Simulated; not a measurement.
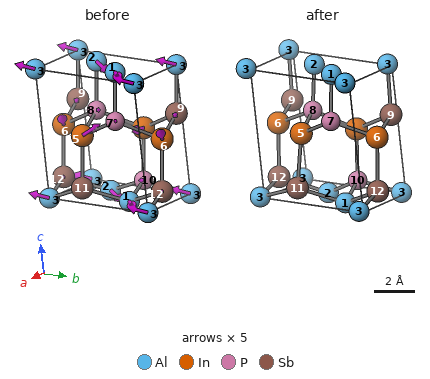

The structure of crystalline AlInSbP (set up in P1) before (left) and after (right) a relaxation, at one scale. The purple arrows give the displacements (the part carried along by the change of the cell is left out), magnified 5 times.

A ball-and-stick model of the cell of the calculation, reduced to other axes, seen slightly off an axis. Lengths and directions refer to the drawn axes.

Case: 3 of 6 Sb sites taken by P, cell and atoms relaxed.

Level of theory: DFT r2SCAN, scalar-relativistic, plane waves, PAW. (plane-wave cutoff 500 eV; k-point mesh 4 × 6 × 6; occupations gaussian; smearing width 0.02 eV; no spin polarisation; cell and atoms relaxed; force threshold 0.015 eV/Å; at most 60 steps)

**What changed between the two?**

The run was cut off at its time limit before it had confirmed the relaxation, so the last structure need not be the relaxed one. The largest moves relative to the cell, 0.23 Å, are those of Al and In atoms. By element the largest moves are In 0.23 Å, Al 0.23 Å, Sb 0.07 Å, P 0.06 Å. The volume changes by −0.4 %, with a 7.379 → 7.373 Å (−0.1 %), b 7.379 → 7.390 Å (+0.1 %), c 7.386 → 7.354 Å (−0.4 %), α 80.4° → 80.3°, β 70.5° → 70.4°. Some distances before and after: Al–P 2.576 → 2.400 Å, In–Sb 2.652 → 2.801 Å, Al–P 2.576 → 2.441 Å, Al–P 2.511 → 2.387 Å. Bond angles that change, for instance: Sb–In–Sb 111.9° → 102.9°, P–In–P 106.9° → 115.0°, Sb–Al–Sb 111.6° → 104.0°. The space group stays P1 (No. 1). After 2 geometry steps the energy has fallen by 98.9 meV per atom. The largest force component goes from 1.7 to 0.097 eV/Å. The pressure goes from 0.90 to 0.03 GPa. The run took 11 min on 2 threads of Arm Neoverse V2, on a shared host, peak memory 2.1 GiB.
